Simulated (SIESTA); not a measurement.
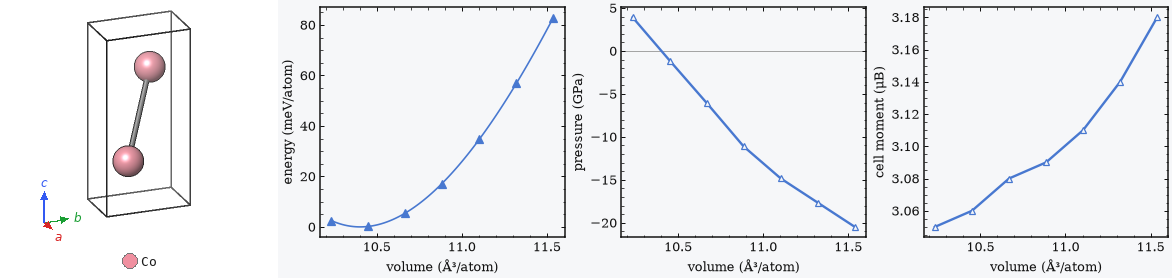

The plot gives the computed energy, pressure and cell moment against volume for Co, space group P-3m1 (No. 164). The conventional cell is drawn beside the plot.

Cell as given: a = 2.487 Å, b = 2.487 Å, c = 4.063 Å, α = 90.00°, β = 90.00°, γ = 120.00°; 2 atoms.

How it was computed, with SIESTA 5.4.2: DFT in numerical atomic orbitals with pseudopotentials, collinear spins; energies at scaled volumes of the given cell, shape and fractions fixed, counted from the fit's minimum, third-order Birch-Murnaghan fit. Level: PBEsol, collinear spin.

```json
{"setting": "k mesh", "value": "9×9×5"}
{"setting": "occupations", "value": "Fermi–Dirac"}
{"setting": "smearing width", "value": "0.05 eV"}
{"setting": "potentials", "value": "PseudoDojo 0.4 standard, converted to PSML, two zetas on semicore shells"}
{"setting": "program settings", "value": "basis DZP, mesh cutoff 800 Ry"}
```

**What equilibrium volume and bulk modulus follow from the curve?**

A third-order Birch–Murnaghan fit gives V0 = 10.40 Å³/atom, B0 = 278 GPa and B′ = 6.4.

**What does the pressure do across the range?**

It falls from 3.92 GPa at volume 10.23 Å³/atom to −20.48 GPa at 11.54 Å³/atom, and changes sign near 10.40 Å³/atom.

Caveats: mulliken charges mean little with such far-reaching orbitals; short basis over semicore shells; the atomic fractions, and in a volume scan the shape, are frozen while scaling, which makes layered, chain and framework solids too stiff.

Timing: the PBEsol equation of state behind this (2 atoms in its input) took 9.1 min on one thread of Arm Neoverse V1. The host was shared with other jobs, which can slow a run.
